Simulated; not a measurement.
System: Al₂Ru, space group I4/mmm (No. 139).

Starting cell:
```xyz
12
Lattice="-3.1218 0.0000 0.0000 0.0000 -3.1218 0.0000 0.0000 0.0000 16.8900" Properties=species:S:1:pos:R:3 pbc="T T T"
Al    0.0000    0.0000    2.0149
Al   -1.5609   -1.5609   14.6824
Al    0.0000    0.0000   10.4599
Al   -1.5609   -1.5609    6.2374
Al   -1.5609   -1.5609    3.5503
Al   -3.1218   -3.1218   16.2178
Al   -1.5609   -1.5609   11.9953
Al   -3.1218   -3.1218    7.7728
Ru    0.0000    0.0000    4.8939
Ru   -1.5609   -1.5609    0.6714
Ru    0.0000    0.0000   13.3389
Ru   -1.5609   -1.5609    9.1164
```

Calculation: rigid slide of a crystal across a plane by tilting cell vector c, one fault a cell, unrelaxed, by plane-wave density functional theory with PAW datasets, free energies less that of the undisturbed cell; scalar-relativistic. Level: r2SCAN, no spin polarisation.

| setting | value |
| --- | --- |
| wave cutoff | 500 eV |
| k mesh | 15×15×3 |
| occupations | Gaussian |
| smearing width | 0.15 eV |
| k shift | (0, 0, 0) (mesh steps) |
| start | relaxed |
| height of the cut | 0 (fraction of cell vector c) |
| slip vector | (1, 0) (multiples of cell vectors a and b) |

The points at slip 0.6 and 0.8 follow from computed ones by symmetry.

What does the calculation give for the fault energy against slip? The slip takes the values 0.0, 0.1, 0.2, 0.3, 0.4, 0.5, 0.6, 0.8.

The highest fault energy among the points, a lower bound to the barrier to rigid slip along this vector, is 5740 mJ/m² at slip 0.5; no local minimum, hence no metastable fault, shows among the points.

```csv
slip (fraction of the slip vector),fault energy (mJ/m²)
0.0,0.0
0.1,444.4
0.2,1703.0
0.3,3464.3
0.4,5074.5
0.5,5737.4
0.6,5074.5
0.8,1703.0
```

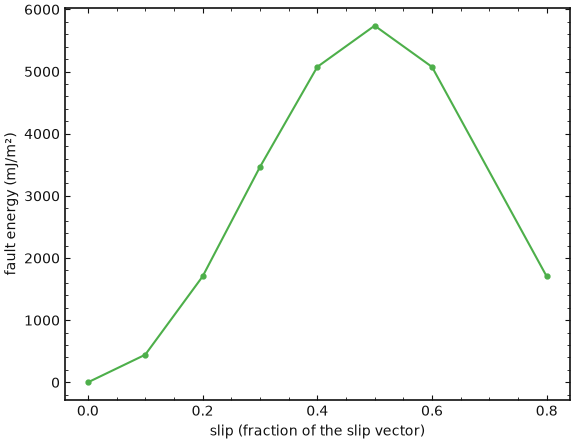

Run times: 6 of the runs behind this (r2SCAN single point; inputs of 12 atoms) took 32 s to 2.2 min of wall time each (median 96 s), on 2 threads of virtual AMD Turin (Zen 5). Launch command: `dft run input.yaml --threads 2 --pin off --max-ram 5120MiB --backend cpu --events-out ev --progress --plain --runs-dir out`. The hosts were shared, so the times are rough. The program was a development build.
